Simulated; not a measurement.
# Run report: Ta36N17, single-point calculation (part 2 of 2)

Continued. System: Ta36N17 (defect cell, 53 atoms in the cell). Method: DFT PBE, scalar-relativistic, plane waves, PAW, spin-polarised; cutoff 420 eV, 3×3×1 k-mesh, Gaussian smearing of 0.05 eV, collinear spins. The structure derives from a Materials Project entry.

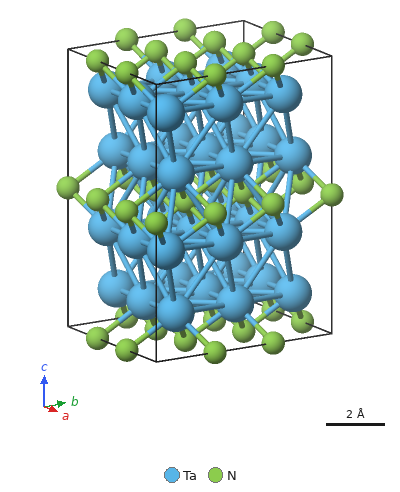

Figure 1. The input geometry (ball-and-stick view of the cell of the calculation, seen slightly off an axis). An atom can appear more than once, as a periodic image.

**Log, continued**
```
--- Forces (eV/Å), atoms counted from 1 ---
  atom   1  Ta     0.01334848     0.00889223    -0.00888788
  atom   2  Ta     0.02921828     0.01106463    -0.00630619
  atom   3  Ta    -0.00340074    -0.00852224    -0.00238303
  atom   4  Ta    -0.00169110     0.00025468    -0.00063504
  atom   5  Ta    -0.01052499     0.00612914    -0.00004124
  atom   6  Ta     0.00320617     0.00037730     0.00069156
  atom   7  Ta    -0.00151990    -0.01463629    -0.00489574
  atom   8  Ta     0.00174048     0.01003239     0.00320940
  atom   9  Ta    -0.01077554     0.00814491    -0.00618430
  atom  10  Ta     0.01253503    -0.00435538     0.00207138
  atom  11  Ta     0.00725642     0.00287262    -0.00039521
  atom  12  Ta    -0.00229164    -0.00163617     0.00364101
  atom  13  Ta    -0.01184979     0.00813332    -0.00006572
  atom  14  Ta    -0.03210431     0.01584586    -0.01511891
  atom  15  Ta     0.01200644     0.00787849     0.00132804
  atom  16  Ta    -0.00221049    -0.00479985    -0.00190389
  atom  17  Ta    -0.00166238    -0.01642924    -0.00407094
  atom  18  Ta    -0.00364829    -0.04133716    -0.01499223
  atom  19  Ta     0.00047580     0.03868317     0.01438576
  atom  20  Ta     0.00247707     0.01910821     0.00391490
  atom  21  Ta     0.00633334     0.00203694    -0.00344045
  atom  22  Ta    -0.01536674    -0.00592416     0.00097233
  atom  23  Ta     0.03357289    -0.01945598     0.01386125
  atom  24  Ta     0.00927821    -0.00609201     0.00359728
  atom  25  Ta     0.00809600     0.00183173     0.00189827
  atom  26  Ta    -0.01099984    -0.00532790     0.00245539
  atom  27  Ta    -0.00192991     0.00719932    -0.00646548
  atom  28  Ta     0.01211049    -0.00446610     0.00768559
  atom  29  Ta     0.00195381    -0.00923756    -0.00144616
  atom  30  Ta     0.00313967     0.01189828     0.00235353
  atom  31  Ta    -0.00278306    -0.00109343    -0.00031304
  atom  32  Ta     0.00175417    -0.00332487    -0.00215542
  atom  33  Ta     0.00116582    -0.00108687    -0.00052486
  atom  34  Ta    -0.00153970     0.01233870     0.00024856
  atom  35  Ta    -0.03146238    -0.02188071     0.01568361
  atom  36  Ta    -0.01599622    -0.01094606     0.00098729
  atom  37  N      0.00060588    -0.00223160     0.00012758
  atom  38  N     -0.00331568     0.00564685     0.00087103
  atom  39  N     -0.00202168     0.00648324     0.00078050
  atom  40  N      0.00153483    -0.00316282     0.00203522
  atom  41  N      0.00528790    -0.00391742    -0.00147237
  atom  42  N      0.00012493     0.00123711    -0.00316334
  atom  43  N      0.01089907    -0.00199414     0.00086083
  atom  44  N      0.00217645     0.00646007    -0.00129547
  atom  45  N      0.00717463     0.00131554    -0.00131272
  atom  46  N      0.00089770     0.00234850    -0.00099265
  atom  47  N      0.00037230    -0.00010644    -0.02071100
  atom  48  N     -0.00704506     0.00340595     0.00354948
  atom  49  N     -0.00884597    -0.00056304     0.00174461
  atom  50  N     -0.00356098    -0.00205212     0.00185431
  atom  51  N      0.00154968     0.00105981     0.02100800
  atom  52  N     -0.00572865    -0.00083599    -0.00347905
  atom  53  N      0.00198348    -0.00526410     0.00083570
  max |Σ_I F_I| component: 6.57e-7 eV/Å
--- Band table (eV; the first three rows and the last of 10) ---
  k-point 0 ↑: bands = ["-49.2449", "-49.2227", "-49.2175", "-49.2173", "-49.2042", "-49.2041", "-49.2039", "-49.1994", "-49.1935", "-49.1909", ... 123 levels left out ..., "-15.3055", "-15.2838", "-15.2837", "-15.2355", "-15.2292", "-15.2292", "-15.0921", "-15.0917", "-15.0665", "-15.0476", "-15.0476", "2.0424", "2.2934", "2.6145", "2.6381", "2.6578", "2.6583", "2.6760", "2.6765", "2.7126", "2.7399", "2.7401", "2.7534", "2.7537", "2.8706", "2.9013", "2.9105", "2.9836", "10.4770",
      "11.1170", "11.1520", "11.1617", "11.1618", "11.1854", "11.2211", "11.2213", "11.3540", "11.3725", "11.3726", "11.4855", "11.5616", "11.5617", "11.8093", "11.8095", "11.8910", "11.8913", "12.1395", "12.1395", "12.4128", "12.4130", "12.5590", "12.5929", "12.6036", "12.6037", "12.6332", "12.6335", "12.6620", "12.6912", "12.6913", "12.7894", "12.7895", "13.0045", "13.0793", "13.1563", "13.1635", "13.1643", "13.1717", "13.2098", "13.2099",
      "13.2537", "13.2595", "13.2659", "13.2665", "13.3316", "13.3706", "13.3706", "13.3781", "13.3783", "13.4434", "14.0673", "15.2958", "15.3317", "15.3533", "15.3537", "15.4105", "15.4107", "15.7458", "15.9665", "15.9667", "15.9820", "16.0612", "16.0613", "16.1035", "16.1100", "16.3262", "16.3989", "16.3993", "16.4530", "16.4777", "16.5104", "16.5106", "16.5225", "16.5580", "16.5581", "16.6916", "16.6918", "16.7052", "16.7248", "16.7249",
      "16.7916", "16.8301", "16.8303", "16.9970", "16.9983", "17.0590", "17.3870", "17.3875", "17.5047", "17.5425", "17.5426", "17.5669", "17.5674", "17.6300", "17.6373", "17.6376", "17.6379", "17.6992", "17.6997", "17.7120", "17.7126", "18.2570", "18.3742", "18.3744", "18.4555", "18.5712", "18.5728", "18.8352", "19.2633", "19.2636", "19.5691", "19.5696", "19.7013", "19.7039", "19.7585", "19.7592", "19.8301", "19.8305", "19.9782", "20.0011",
      "20.0013", "20.0177", "20.0263", "20.0594", "20.0599", "20.1116", "20.1870", "20.1877", "20.1881", "20.1882", "20.2210", "20.2594", "20.2757", "20.2760", "20.4891", "20.4894", "20.5034", "20.6427", "20.6432", "20.7706", "20.7708", "21.0143", "21.0152", "21.0612", "21.0616", "21.1165", "21.1709", "21.3021", "21.3025", "21.4255", "21.4539", "21.4542", "21.4891", "21.5408", "21.5418", "21.6991", "21.7122", "21.7227", "21.7231", "21.7400",
      "21.7404", "21.7474", "21.7933", "21.8106", "21.8110", "21.8358", "21.8367", "21.8371", "21.9276", "21.9361", "21.9365"]
  k-point 1 ↑: bands = ["-49.2413", "-49.2296", "-49.2177", "-49.2141", "-49.2071", "-49.2039", "-49.2019", "-49.1966", "-49.1958", "-49.1910", ... 123 levels left out ..., "-15.2945", "-15.2826", "-15.2790", "-15.2494", "-15.2403", "-15.2295", "-15.1120", "-15.0959", "-15.0651", "-15.0566", "-15.0475", "2.1591", "2.3602", "2.4248", "2.5506", "2.5745", "2.6037", "2.6817", "2.7322", "2.7472", "2.7699", "2.7724", "2.8406", "2.8497", "2.8506", "2.8668", "2.8944", "2.9416", "10.7976",
      "10.9747", "11.1373", "11.2108", "11.2253", "11.3656", "11.3695", "11.3833", "11.4252", "11.4626", "11.5035", "11.5086", "11.5181", "11.6428", "11.7062", "11.7882", "11.8670", "12.0286", "12.1125", "12.2898", "12.3040", "12.3419", "12.4262", "12.4301", "12.4924", "12.5826", "12.5851", "12.7218", "12.7536", "12.7709", "12.7832", "12.7878", "12.8986", "12.9040", "12.9395", "12.9427", "12.9669", "12.9708", "12.9892", "13.0357", "13.0657",
      "13.0860", "13.0946", "13.1211", "13.1238", "13.1543", "13.2138", "13.2772", "13.3071", "13.3495", "13.4050", "14.7681", "15.0046", "15.3792", "15.3914", "15.4868", "15.6991", "15.7574", "15.8157", "15.8539", "15.8791", "15.9497", "16.1262", "16.1725", "16.2670", "16.3283", "16.3386", "16.4588", "16.4927", "16.4985", "16.5614", "16.5888", "16.5985", "16.6714", "16.6738", "16.6971", "16.7765", "16.7987", "16.8281", "16.8737", "16.8843",
      "16.9452", "16.9576", "16.9962", "17.0737", "17.0750", "17.1264", "17.2055", "17.2265", "17.3462", "17.3571", "17.4395", "17.4400", "17.4831", "17.5061", "17.5385", "17.5739", "17.6097", "17.6377", "17.7205", "17.7442", "17.7988", "17.8962", "17.9230", "18.0823", "18.3430", "18.5806", "18.6052", "18.6647", "18.7809", "18.7824", "18.9333", "18.9739", "19.2636", "19.3633", "19.3931", "19.4270", "19.4899", "19.5169", "19.5448", "19.6094",
      "19.6788", "19.8135", "19.8831", "20.1807", "20.2418", "20.2870", "20.3369", "20.3914", "20.3961", "20.4686", "20.4691", "20.5111", "20.5572", "20.6292", "20.6446", "20.6730", "20.7024", "20.8058", "20.8376", "20.8803", "20.9170", "20.9196", "21.0763", "21.1106", "21.1431", "21.1760", "21.1934", "21.2268", "21.2756", "21.3182", "21.3835", "21.4107", "21.4308", "21.4601", "21.4942", "21.5415", "21.5615", "21.6224", "21.7142", "21.7770",
      "21.7771", "21.7891", "21.9931", "22.0195", "22.0858", "22.0948", "22.1203", "22.1399", "22.1488", "22.2554", "22.2908"]
  k-point 2 ↑: bands = ["-49.2413", "-49.2296", "-49.2176", "-49.2141", "-49.2072", "-49.2038", "-49.2020", "-49.1966", "-49.1958", "-49.1909", ... 123 levels left out ..., "-15.2947", "-15.2823", "-15.2791", "-15.2494", "-15.2403", "-15.2295", "-15.1117", "-15.0962", "-15.0650", "-15.0565", "-15.0476", "2.1591", "2.3603", "2.4248", "2.5505", "2.5745", "2.6037", "2.6816", "2.7323", "2.7473", "2.7701", "2.7723", "2.8406", "2.8497", "2.8506", "2.8668", "2.8944", "2.9416", "10.7975",
      "10.9747", "11.1373", "11.2109", "11.2252", "11.3656", "11.3694", "11.3832", "11.4252", "11.4627", "11.5034", "11.5084", "11.5182", "11.6429", "11.7063", "11.7883", "11.8670", "12.0285", "12.1125", "12.2898", "12.3039", "12.3419", "12.4264", "12.4302", "12.4924", "12.5828", "12.5849", "12.7218", "12.7535", "12.7709", "12.7831", "12.7879", "12.8988", "12.9038", "12.9395", "12.9426", "12.9669", "12.9709", "12.9891", "13.0358", "13.0655",
      "13.0861", "13.0944", "13.1211", "13.1237", "13.1543", "13.2140", "13.2776", "13.3067", "13.3495", "13.4050", "14.7682", "15.0048", "15.3792", "15.3914", "15.4870", "15.6987", "15.7573", "15.8157", "15.8539", "15.8791", "15.9497", "16.1262", "16.1723", "16.2671", "16.3282", "16.3388", "16.4588", "16.4926", "16.4986", "16.5615", "16.5885", "16.5985", "16.6713", "16.6738", "16.6973", "16.7764", "16.7986", "16.8281", "16.8740", "16.8843",
      "16.9451", "16.9577", "16.9961", "17.0737", "17.0753", "17.1262", "17.2054", "17.2265", "17.3459", "17.3570", "17.4395", "17.4400", "17.4831", "17.5061", "17.5385", "17.5738", "17.6097", "17.6378", "17.7206", "17.7444", "17.7989", "17.8960", "17.9232", "18.0820", "18.3422", "18.5816", "18.6056", "18.6647", "18.7807", "18.7832", "18.9338", "18.9745", "19.2634", "19.3635", "19.3927", "19.4271", "19.4891", "19.5169", "19.5447", "19.6089",
      "19.6788", "19.8143", "19.8834", "20.1808", "20.2416", "20.2872", "20.3366", "20.3909", "20.3961", "20.4685", "20.4688", "20.5108", "20.5568", "20.6288", "20.6450", "20.6729", "20.7025", "20.8059", "20.8373", "20.8800", "20.9168", "20.9195", "21.0765", "21.1108", "21.1431", "21.1762", "21.1936", "21.2269", "21.2756", "21.3180", "21.3839", "21.4108", "21.4311", "21.4604", "21.4941", "21.5415", "21.5618", "21.6225", "21.7144", "21.7763",
      "21.7769", "21.7887", "21.9928", "22.0198", "22.0861", "22.0949", "22.1204", "22.1400", "22.1492", "22.2555", "22.2905"]
  k-point 4 ↓: bands = ["-49.2413", "-49.2295", "-49.2178", "-49.2141", "-49.2070", "-49.2040", "-49.2019", "-49.1966", "-49.1958", "-49.1911", ... 123 levels left out ..., "-15.2946", "-15.2824", "-15.2790", "-15.2494", "-15.2403", "-15.2295", "-15.1119", "-15.0959", "-15.0651", "-15.0566", "-15.0475", "2.1591", "2.3603", "2.4248", "2.5505", "2.5745", "2.6037", "2.6816", "2.7322", "2.7472", "2.7700", "2.7724", "2.8406", "2.8496", "2.8507", "2.8668", "2.8944", "2.9416", "10.7975",
      "10.9746", "11.1373", "11.2109", "11.2252", "11.3657", "11.3695", "11.3832", "11.4251", "11.4627", "11.5034", "11.5085", "11.5183", "11.6428", "11.7063", "11.7882", "11.8671", "12.0287", "12.1125", "12.2900", "12.3038", "12.3419", "12.4261", "12.4302", "12.4924", "12.5827", "12.5852", "12.7220", "12.7536", "12.7710", "12.7830", "12.7878", "12.8987", "12.9038", "12.9394", "12.9430", "12.9669", "12.9708", "12.9892", "13.0358", "13.0657",
      "13.0861", "13.0945", "13.1211", "13.1237", "13.1543", "13.2136", "13.2772", "13.3070", "13.3494", "13.4048", "14.7681", "15.0048", "15.3792", "15.3914", "15.4868", "15.6990", "15.7574", "15.8157", "15.8540", "15.8790", "15.9498", "16.1262", "16.1725", "16.2671", "16.3284", "16.3387", "16.4584", "16.4926", "16.4985", "16.5615", "16.5887", "16.5985", "16.6713", "16.6739", "16.6974", "16.7764", "16.7985", "16.8281", "16.8739", "16.8845",
      "16.9451", "16.9577", "16.9960", "17.0738", "17.0752", "17.1263", "17.2055", "17.2264", "17.3460", "17.3572", "17.4395", "17.4399", "17.4831", "17.5063", "17.5381", "17.5736", "17.6096", "17.6379", "17.7208", "17.7445", "17.7987", "17.8964", "17.9230", "18.0822", "18.3425", "18.5812", "18.6054", "18.6648", "18.7806", "18.7828", "18.9335", "18.9743", "19.2637", "19.3631", "19.3931", "19.4273", "19.4899", "19.5168", "19.5448", "19.6091",
      "19.6791", "19.8142", "19.8830", "20.1808", "20.2418", "20.2872", "20.3364", "20.3914", "20.3956", "20.4689", "20.4693", "20.5107", "20.5570", "20.6288", "20.6449", "20.6729", "20.7025", "20.8058", "20.8376", "20.8799", "20.9164", "20.9197", "21.0766", "21.1108", "21.1431", "21.1762", "21.1937", "21.2269", "21.2756", "21.3181", "21.3839", "21.4107", "21.4308", "21.4603", "21.4940", "21.5419", "21.5614", "21.6226", "21.7142", "21.7767",
      "21.7769", "21.7890", "21.9933", "22.0194", "22.0859", "22.0946", "22.1205", "22.1400", "22.1491", "22.2554", "22.2904"]
--- Löwdin populations: 53 sites ---
  site symbol       q [e]    m [muB]
     0     Ta     12.5656     0.0000
     1     Ta     12.6611     0.0000
     2     Ta     12.5527     0.0000
     3     Ta     12.5492     0.0000
     4     Ta     12.5528     0.0000
     5     Ta     12.5492     0.0000
     6     Ta     12.5543     0.0000
     7     Ta     12.5543     0.0000
     8     Ta     12.5544     0.0000
     9     Ta     12.5542     0.0000
    10     Ta     12.5527     0.0000
    11     Ta     12.5492     0.0000
    12     Ta     12.5655     0.0000
    13     Ta     12.6610     0.0000
    14     Ta     12.5541     0.0000
    15     Ta     12.5543     0.0000
    16     Ta     12.5656     0.0000
    17     Ta     12.6610     0.0000
    18     Ta     12.6610     0.0000
    19     Ta     12.5656     0.0000
    20     Ta     12.5543     0.0000
    21     Ta     12.5542     0.0000
    22     Ta     12.6610     0.0000
    23     Ta     12.5658     0.0000
    24     Ta     12.5492     0.0000
    25     Ta     12.5528     0.0000
    26     Ta     12.5543     0.0000
    27     Ta     12.5540     0.0000
    28     Ta     12.5542     0.0000
    29     Ta     12.5543     0.0000
    30     Ta     12.5493     0.0000
    31     Ta     12.5526     0.0000
    32     Ta     12.5491     0.0000
    33     Ta     12.5527     0.0000
    34     Ta     12.6610     0.0000
    35     Ta     12.5655     0.0000
    36      N      5.6479    -0.0000
    37      N      5.6707    -0.0000
    38      N      5.6806    -0.0000
    39      N      5.6707    -0.0000
    40      N      5.6806    -0.0000
    41      N      5.6707    -0.0000
    42      N      5.6804    -0.0000
    43      N      5.6707    -0.0000
    44      N      5.6804    -0.0000
    45      N      5.6828    -0.0000
    46      N      5.6821    -0.0000
    47      N      5.6707    -0.0000
    48      N      5.6806    -0.0000
    49      N      5.6828    -0.0000
    50      N      5.6822    -0.0000
    51      N      5.6708    -0.0000
    52      N      5.6805    -0.0000
  spilling = 0.007039 (of n_electrons = 553.000000)
--- Bader charges: 53 sites ---
  site symbol  charge [e]  shift [e]    m [muB]
     0     Ta      0.8813     0.0006     0.0000
     1     Ta      0.5867     0.0006     0.0000
     2     Ta      0.9162     0.0006     0.0000
     3     Ta      0.9354     0.0005     0.0000
     4     Ta      0.9160     0.0006     0.0000
     5     Ta      0.9351     0.0005     0.0000
     6     Ta      0.8640     0.0006     0.0000
     7     Ta      0.8979     0.0006     0.0000
     8     Ta      0.8640     0.0006     0.0000
     9     Ta      0.8981     0.0006     0.0000
    10     Ta      0.9161     0.0006     0.0000
    11     Ta      0.9349     0.0005     0.0000
    12     Ta      0.8797     0.0006     0.0000
    13     Ta      0.5885     0.0006     0.0000
    14     Ta      0.8636     0.0006     0.0000
    15     Ta      0.8984     0.0006     0.0000
    16     Ta      0.8806     0.0006     0.0000
    17     Ta      0.5879     0.0006     0.0000
    18     Ta      0.5881     0.0006     0.0000
    19     Ta      0.8805     0.0006     0.0000
    20     Ta      0.8981     0.0006     0.0000
    21     Ta      0.8636     0.0006     0.0000
    22     Ta      0.5878     0.0006     0.0000
    23     Ta      0.8805     0.0006     0.0000
    24     Ta      0.9353     0.0005     0.0000
    25     Ta      0.9165     0.0006     0.0000
    26     Ta      0.8973     0.0006     0.0000
    27     Ta      0.8649     0.0006     0.0000
    28     Ta      0.8980     0.0006     0.0000
    29     Ta      0.8639     0.0006     0.0000
    30     Ta      0.9355     0.0005     0.0000
    31     Ta      0.9158     0.0006     0.0000
    32     Ta      0.9354     0.0005     0.0000
    33     Ta      0.9160     0.0006     0.0000
    34     Ta      0.5883     0.0006     0.0000
    35     Ta      0.8803     0.0006     0.0000
    36      N     -1.8049     0.0007     0.0000
    37      N     -1.7973     0.0012     0.0000
    38      N     -1.7907     0.0013     0.0000
    39      N     -1.7973     0.0012     0.0000
    40      N     -1.7908     0.0013     0.0000
    41      N     -1.7972     0.0012     0.0000
    42      N     -1.7910     0.0013     0.0000
    43      N     -1.7973     0.0012     0.0000
    44      N     -1.7909     0.0013     0.0000
    45      N     -1.7893     0.0015     0.0000
    46      N     -1.7892     0.0013     0.0000
    47      N     -1.7972     0.0012     0.0000
    48      N     -1.7908     0.0013     0.0000
    49      N     -1.7893     0.0015     0.0000
    50      N     -1.7892     0.0013     0.0000
    51      N     -1.7971     0.0012     0.0000
    52      N     -1.7909     0.0013     0.0000
  estimated error of the sums over rays = 7.0e-4 e
```

**Summary**

- outcome: converged
- electrons treated: 553
- free energy: −364130.7513 eV
- Fermi energy: 19.368 eV
- gap on the k-point mesh: none (metallic)
- net moment of the cell: 0.00 μB
- integrated absolute moment: 0.00 μB
- largest force (length of the vector): 0.044 eV/Å
- hardware: 8 threads of Arm Neoverse V2, 24 GiB of memory available, shared host
- wall time: 3.6 min (CPU time 27 min)
- peak memory: 8.5 GiB

**Notes**

The program warns: starting moments were lost or changed. Spin–orbit coupling is left out, which matters for Ta. The k-point mesh may be coarse for a cell of this size, so the results may not be converged.
